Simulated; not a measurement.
# CoNiO2 (P4/mmm): reference runs

How does CoNiO2 come out in PBEsol? The cell is run as given and disturbed.

Everything below comes from runs of the program. Logs are shortened: lines on timing, memory, paths and dates and some standing lists are left out, and cuts for length are marked.

## Step 1: Starting point

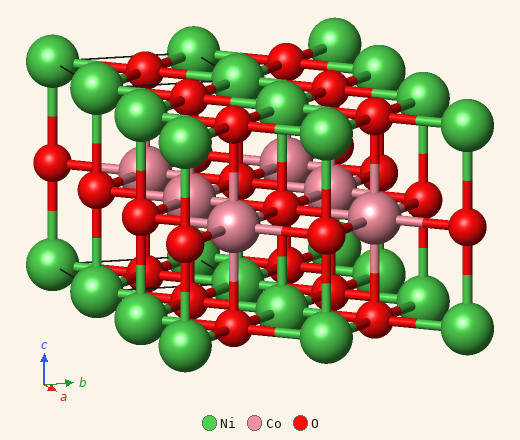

The structure, seen slightly off an axis (nickel green, cobalt pink, oxygen red).

The cell comes from a database or a generator and needn't be the stable form of this composition.

## Step 2: Single point, PBEsol, collinear spin, ferromagnetic start

input.yaml

```yaml
crystal:
  lattice:
    - [3.014333, 0.0, 0.0]
    - [0.0, 3.014333, 0.0]
    - [0.0, 0.0, 4.222285]
  atoms:
    - { symbol: Ni, position: [0.0, 0.0, 0.0], spin: 1.0 }
    - { symbol: Co, position: [0.5, 0.5, 0.5], spin: 2.0 }
    - { symbol: O, position: [0.0, 0.0, 0.5] }
    - { symbol: O, position: [0.5, 0.5, 0.0] }
kpoints:
  mp_grid: { grid: [9, 9, 6] }
scf:
  occupations: { method: fermi_dirac, width: 0.05 }
hamiltonian:
  xc: pbesol
  pseudopotentials: { kind: all_electron, lapw: { basis_error: 0.001 } }
magnetization:
  spin_polarized: true
output:
  forces: true
  stress: true
  eigenvalues: true
  populations: true
```

Potentials or basis: all-electron LAPW, scalar-relativistic.

Command:

```bash
dft run input.yaml --threads 4 --pin off --max-ram 12288MiB --backend cpu --events-out ev --progress --plain --runs-dir out
```

Output:

```text
Warning: RAYON_NUM_THREADS=4 ignored (pool sized by the plan → 4); use --threads N
Ni: projections on atomic orbitals take those of the free atom 1s2 2s2 2p6 3s2 3p6 3d8 4s2, of charge +0.00 (hamiltonian.pseudopotentials.projection_atoms)
Co: projections on atomic orbitals take those of the free atom 1s2 2s2 2p6 3s2 3p6 3d7 4s2, of charge +0.00 (hamiltonian.pseudopotentials.projection_atoms)
O: projections on atomic orbitals take those of the free atom 1s2 2s2 2p4, of charge +0.00 (hamiltonian.pseudopotentials.projection_atoms)
LAPW: plane waves up to 9.835 Å⁻¹, error target 1.0e-3 eV per atom; small_component_spin mean_spin; O in spheres of 0.955 Å, 8 of its electrons in bands, Dirac shells []; Co in spheres of 1.156 Å, 17 of its electrons in bands, Dirac shells []; Ni in spheres of 1.156 Å, 18 of its electrons in bands, Dirac shells [] (how accurate: hamiltonian.pseudopotentials.lapw.basis_error, Limitations)
Engine: dft, x86_64-unknown-linux-gnu
Pseudopotentials: kind: all_electron
Pseudopotential: Ni, LAPW, valence charge 18, lapw/all_electron/scalar/gaussian/Ni, Koelling and Harmon's equation, gaussian nucleus
Pseudopotential: Co, LAPW, valence charge 17, lapw/all_electron/scalar/gaussian/Co, Koelling and Harmon's equation, gaussian nucleus
Pseudopotential: O, LAPW, valence charge 8, lapw/all_electron/scalar/gaussian/O, Koelling and Harmon's equation, gaussian nucleus
Functional definition: PBEsol
  exchange = pbesol_x
  correlation = pbesol_c
Crystal: 4 atoms, lattice volume = 38.365 Å³
Basis set: ecut = 368.55437222607264 eV, 625 PW (Γ), exchange–correlation at level 2
Bands: 33, of which v1, the nominal top of the filled ones, is band 26 counted from 1 (25 counted from 0)
Symmetry: 16 space group operations
Space group: P4/mmm (ITA 123), of the structure as read, at distance tolerance 3.4e-5 Å
Magnetic group: BNS 123.339 (UNI 999), of the structure as read, at distance tolerance 3.4e-5 Å
k-points: 60 of 486
Non-local potential: Ni, projectors of the file, none
Non-local potential: Co, projectors of the file, none
Non-local potential: O, projectors of the file, none
Initial density: superposition of atomic densities (chi_scale 0.1, normalization cell, long waves kept (reshape's long-wave potential 0.00 eV rms))
Starting moments: Σ|m| = 3 μB on 2 of 4 sites
Initial wavefunctions: plane waves of lowest kinetic energy (no species holds an atomic orbital)
Functional: x = pbesol(κ = 0.804, μ = 0.12345679012345678), c = pbesol(β = 0.046)
iter 1 solved again at ethr=5.55e-3 eV; its pass at ethr=1.00e-1 eV (dr2=2.83e0 eV) is discarded
SCF iter   1: F=—  HF=-83314.114809 eV  |F-HF|=—  |Δ(HF+E_count)|=         —  Δρ=5.70e-2 (↑5.50e-2 ↓5.70e-2)  dr2=2.83e0  dr2_m=5.19e-1  M=4.988 μB ∫|m|=4.989 μB  β_m=0.30  ethr=5.55e-3  ⟨swp⟩=2.0  Hψ=26329  notcnv=0
Mixer restart at iter 1: flushing history
preconditioner: auto → Kerker (q_TF=auto, 2.861 Å⁻¹)  [metal: Δε(μ)=0.008 eV  Ē_g=11.680 eV  σ=0.050 eV  W_gap=0.04  n_scr=14 (ndim 8)  ℏωp=33.4 eV  f_vac=0.000  D(μ)=8.66/eV (n_scr^D=156)]
spin=Collinear: Kerker preconditioning applied to the charge; magnetization (m = ρ↑ − ρ↓) channel mixes plain (no charge-response kernel on spin).
SCF iter   2: F=—  HF=-83312.841488 eV  |F-HF|=—  |Δ(HF+E_count)|=    1.27e0  Δρ=2.70e-2 (↑2.70e-2 ↓2.00e-2)  dr2=4.50e-1  dr2_m=1.06e-1  M=4.432 μB ∫|m|=4.433 μB  β_m=0.38  ethr=5.54e-3  ⟨swp⟩=2.1  Hψ=12105  notcnv=0
SCF iter   3: F=—  HF=-83312.958372 eV  |F-HF|=—  |Δ(HF+E_count)|=   1.17e-1  Δρ=1.97e-2 (↑1.97e-2 ↓1.91e-2)  dr2=4.09e-1  dr2_m=6.07e-2  M=4.666 μB ∫|m|=4.672 μB  β_m=0.45  ethr=8.83e-4  ⟨swp⟩=2.0  Hψ=12117  notcnv=0
SCF iter   4: F=—  HF=-83312.904780 eV  |F-HF|=—  |Δ(HF+E_count)|=   5.36e-2  Δρ=6.67e-3 (↑5.79e-3 ↓6.67e-3)  dr2=4.20e-2  dr2_m=6.24e-3  M=4.407 μB ∫|m|=4.419 μB  β_m=0.41  ethr=8.02e-4  ⟨swp⟩=2.0  Hψ=11907  notcnv=0  defer=1
SCF iter   5: F=—  HF=-83312.926623 eV  |F-HF|=—  |Δ(HF+E_count)|=         —  Δρ=5.39e-3 (↑5.39e-3 ↓2.53e-3)  dr2=1.96e-2  dr2_m=2.51e-3  M=4.526 μB ∫|m|=4.542 μB  β_m=0.41  ethr=8.24e-5  ⟨swp⟩=2.0  Hψ=11580  notcnv=0
Mixer restart at iter 5: flushing history
the basis was enlarged: its passes take 1.8 MiB over the memory plan, 4 of 4 planned eigensolver slots
SCF iter   6: F=—  HF=-83312.932153 eV  |F-HF|=—  |Δ(HF+E_count)|=   5.53e-3  Δρ=4.11e-3 (↑4.11e-3 ↓3.58e-3)  dr2=1.40e-2  dr2_m=2.57e-3  M=4.541 μB ∫|m|=4.558 μB  β_m=0.70  ethr=3.84e-5  ⟨swp⟩=2.0  Hψ=11343  notcnv=0  defer=1
SCF iter   7: F=—  HF=-83312.937188 eV  |F-HF|=—  |Δ(HF+E_count)|=   5.03e-3  Δρ=2.67e-3 (↑2.67e-3 ↓1.46e-3)  dr2=8.47e-3  dr2_m=3.45e-4  M=4.557 μB ∫|m|=4.575 μB  β_m=0.80  ethr=2.74e-5  ⟨swp⟩=2.0  Hψ=11345  notcnv=0
SCF iter   8: F=—  HF=-83312.940805 eV  |F-HF|=—  |Δ(HF+E_count)|=   3.62e-3  Δρ=2.66e-3 (↑8.22e-4 ↓2.66e-3)  dr2=7.35e-3  dr2_m=5.04e-4  M=4.540 μB ∫|m|=4.560 μB  β_m=0.60  ethr=1.66e-5  ⟨swp⟩=2.4  Hψ=11515  notcnv=0
iter 9 solved again at ethr=1.22e-6 eV; its pass at ethr=1.44e-5 eV (dr2=6.21e-4 eV) is discarded
SCF iter   9: F=—  HF=-83312.938681 eV  |F-HF|=—  |Δ(HF+E_count)|=   2.12e-3  Δρ=6.85e-4 (↑4.22e-4 ↓6.85e-4)  dr2=6.20e-4  dr2_m=3.91e-5  M=4.566 μB ∫|m|=4.587 μB  β_m=0.66  ethr=1.22e-6  ⟨swp⟩=2.0  Hψ=19078  notcnv=0
SCF iter  10: F=—  HF=-83312.938711 eV  |F-HF|=—  |Δ(HF+E_count)|=   3.04e-5  Δρ=2.78e-4 (↑1.32e-4 ↓2.78e-4)  dr2=8.23e-5  dr2_m=2.90e-6  M=4.564 μB ∫|m|=4.584 μB  β_m=0.78  ethr=1.22e-6  ⟨swp⟩=2.0  Hψ=11331  notcnv=0
SCF iter  11: F=—  HF=-83312.938750 eV  |F-HF|=—  |Δ(HF+E_count)|=   3.90e-5  Δρ=1.51e-4 (↑6.47e-5 ↓1.51e-4)  dr2=1.18e-5  dr2_m=2.21e-6  M=4.565 μB ∫|m|=4.585 μB  β_m=0.89  ethr=1.61e-7  ⟨swp⟩=2.0  Hψ=11334  notcnv=0
SCF iter  12: F=—  HF=-83312.938766 eV  |F-HF|=—  |Δ(HF+E_count)|=   1.57e-5  Δρ=1.18e-4 (↑3.84e-5 ↓1.18e-4)  dr2=1.09e-5  dr2_m=1.62e-6  M=4.565 μB ∫|m|=4.586 μB  β_m=0.79  ethr=2.32e-8  ⟨swp⟩=2.7  Hψ=11449  notcnv=0
SCF iter  13: F=—  HF=-83312.938765 eV  |F-HF|=—  |Δ(HF+E_count)|=   7.77e-7  Δρ=3.38e-5 (↑1.57e-5 ↓3.38e-5)  dr2=1.13e-6  dr2_m=1.47e-7  M=4.565 μB ∫|m|=4.585 μB  β_m=0.90  ethr=2.13e-8  ⟨swp⟩=2.0  Hψ=11331  notcnv=0
SCF iter  14: F=—  HF=-83312.938765 eV  |F-HF|=—  |Δ(HF+E_count)|=   4.62e-8  Δρ=1.29e-5 (↑1.29e-5 ↓1.24e-5)  dr2=3.28e-7  dr2_m=1.71e-8  M=4.564 μB ∫|m|=4.584 μB  β_m=0.77  ethr=2.22e-9  ⟨swp⟩=2.0  Hψ=11338  notcnv=0
SCF iter  15: F=—  HF=-83312.938765 eV  |F-HF|=—  |Δ(HF+E_count)|=   1.23e-7  Δρ=7.82e-6 (↑4.91e-6 ↓7.82e-6)  dr2=1.25e-7  dr2_m=2.74e-9  M=4.564 μB ∫|m|=4.584 μB  β_m=0.76  ethr=6.43e-10  ⟨swp⟩=2.4  Hψ=11384  notcnv=0
SCF iter  16: F=—  HF=-83312.938765 eV  |F-HF|=—  |Δ(HF+E_count)|=   3.49e-9  Δρ=2.43e-6 (↑2.10e-6 ↓2.43e-6)  dr2=7.01e-9  dr2_m=4.86e-10  M=4.564 μB ∫|m|=4.584 μB  β_m=0.80  ethr=2.46e-10  ⟨swp⟩=2.0  Hψ=11331  notcnv=0
SCF iter  17: F=-83312.938765 eV  HF=-83312.938765 eV  |F-HF|=1.54e-8  |Δ(HF+E_count)|=   4.77e-9  Δρ=2.69e-6 (↑1.84e-6 ↓2.69e-6)  dr2=7.69e-9  dr2_m=5.06e-10  M=4.564 μB ∫|m|=4.584 μB  ethr=1.37e-11  ⟨swp⟩=2.2  Hψ=11359  notcnv=0
SCF 1 converged in 17 iterations: F = -83312.938765 eV  dr2 = 7.69e-9
the search or the solves at the SCF's close seem to have found levels that the self-consistency loop had missed (the run counts 1). By its estimate they hold under 1e-12 electrons; where the run keeps them, the occupations were computed again with them
SCF converged after 17 iterations
Magnetization: 4.5642 μB (27.7821 up, 23.2179 down)
Absolute magnetization: 4.5843 μB (∫|ρ↑−ρ↓|)
Spin contamination: 0.0157 ħ² per cell (⟨S²⟩ above its minimum at these occupations)
Per-site moments (μB) at R_I (Å): [(1.3935274112932365, 1.156008695104631), (2.531287114272187, 1.156008695104631), (0.312454100836173, 0.9551337734368945), (0.29029465948846767, 0.9551337734368945)]
Free energy (F): -83312.938765 eV
Harris-Foulkes:  -83312.938765 eV  (|F-HF|=1.54e-8)
Internal energy: -83312.880605 eV  (E = F + TS)
E sigma→0 (E₀):  -83312.909685 eV
Entropy (-TS):   -0.058160 eV (-14.540 meV/atom)
Fermi energy:    13.722213 eV
--- Per-component energies (eV) ---
  E_band       = -2608.900234
  E_kinetic    = 84512.643300
  E_xc         = -3735.971999
  E_electrostatic = -164089.551906  (all electrons and nuclei)
  E_smearing   = -0.058160  (= −TS)
  E_closure    = 0.000000  (closes the sum)
  E_atoms      = -83283.823975  (free atoms, spherical and without spin; not in F)
  Σ components = -83312.938765   (vs F -83312.938765, Δ=0.00e0)
  Basis errors (estimates in eV, not in F): energy 3.8e-4 per atom: plane waves 3.2e-4 (1.8e-4 summed), levels above the bands 2.2e-89, relativity 2.8e-8, radial functions 6.0e-5, core shells 9.1e-9; eigenvalues (radial functions only) 1.1e-5; not estimated: angular momenta, meshes, grids; target (lapw.basis_error) 1.0e-3; muffin-tin radii O 0.955 Å, Co 1.156 Å, Ni 1.156 Å
--- Forces (eV/Å), atoms counted from 1 ---
  atom   1  Ni     0.00000000     0.00000000     0.00000000
  atom   2  Co     0.00000000    -0.00000000     0.00000000
  atom   3  O      0.00000000     0.00000000     0.00000000
  atom   4  O      0.00000000     0.00000000     0.00000000
  max |Σ_I F_I| component: 2.97e-30 eV/Å
--- Stress (GPa, compression-positive) ---
      -12.471879       0.000000       0.000000
        0.000000     -12.471879       0.000000
        0.000000       0.000000     -10.610001
  P = ⅓ Tr σ = -11.8513 GPa (-118.513 kbar)
--- Band table (eV; the first three rows and the last of 120) ---
  k-point 0 ↑: bands = ["-491.3522", "-491.3036", "-90.0736", "-82.7990", "-50.6623", "-50.5855", "-50.5855", "-46.3082", "-46.3082", "-45.9926", "-6.3913", "-5.0612", "6.9280", "9.3762", "9.3762", "9.8708", "10.5524", "10.6345", "10.6514", "10.6514", "10.7271", "10.9789", "10.9789", "11.1004", "11.1538", "11.5984", "12.0835", "12.0835", "14.7187", "19.4214", "23.6605", "25.2670", "29.3580"]
  k-point 1 ↑: bands = ["-491.3522", "-491.3036", "-90.0736", "-82.7990", "-50.6624", "-50.5855", "-50.5855", "-46.3082", "-46.3082", "-45.9927", "-6.2929", "-5.1308", "6.8225", "9.3240", "9.3720", "9.3720", "9.9091", "10.2462", "10.2462", "10.5654", "11.0586", "11.1401", "11.3950", "11.3950", "11.5673", "11.7910", "12.1389", "12.1389", "15.4340", "19.5649", "23.7106", "25.3993", "29.1392"]
  k-point 2 ↑: bands = ["-491.3522", "-491.3036", "-90.0736", "-82.7990", "-50.6624", "-50.5855", "-50.5855", "-46.3082", "-46.3082", "-45.9928", "-6.0301", "-5.3371", "6.7718", "8.0297", "9.3994", "9.3994", "9.8165", "9.8165", "9.9957", "10.5934", "10.9649", "11.1106", "11.8229", "11.8229", "11.9576", "12.0755", "12.2393", "12.2393", "17.0126", "19.5308", "24.3599", "25.8092", "27.6329"]
  k-point 59 ↓: bands = ["-491.0747", "-491.0456", "-88.3785", "-79.8270", "-48.9765", "-48.9599", "-48.9599", "-43.3553", "-43.3552", "-43.2369", "-4.5099", "-4.3661", "7.8252", "7.8540", "8.0916", "8.1764", "8.7810", "8.8328", "12.8751", "12.8771", "13.2087", "13.4310", "13.4911", "13.9505", "13.9608", "14.4964", "14.6869", "15.4720", "22.1905", "22.8347", "23.7183", "23.7950", "24.1117"]
--- Löwdin populations: 4 sites ---
  site symbol       q [e]    m [muB]
     0     Ni     26.9742     1.3570
     1     Co     25.8776     2.5014
     2      O      8.9539     0.3695
     3      O      8.9415     0.3430
  spilling = 0.003562 (of n_electrons = 71.000000)
```

It took 46 s on 4 threads of Intel Xeon Platinum 8375C at 2.90GHz (Ice Lake), shared host; peak memory 0.83 GiB.

Results:

```yaml
Free_energy: -83312.9388 eV
Pressure: -11.9 GPa
Band_gap_on_the_k_mesh: none (metal or under the smearing width)
Net_moment: 4.56 μB per cell
Absolute_moment: 4.58 μB per cell
Site_moments: Ni +1.39; Co +2.53; O +0.31, +0.29 μB
Loewdin_charges: Ni +1.03; Co +1.12; O -0.95, -0.94 e
```

Caveat: the atomic charges don't sum to the cell's charge; semilocal functionals often make such compounds metallic where correlation or magnetic order opens a gap, which also shifts bond lengths.

(Continued in part 2 of 2.)
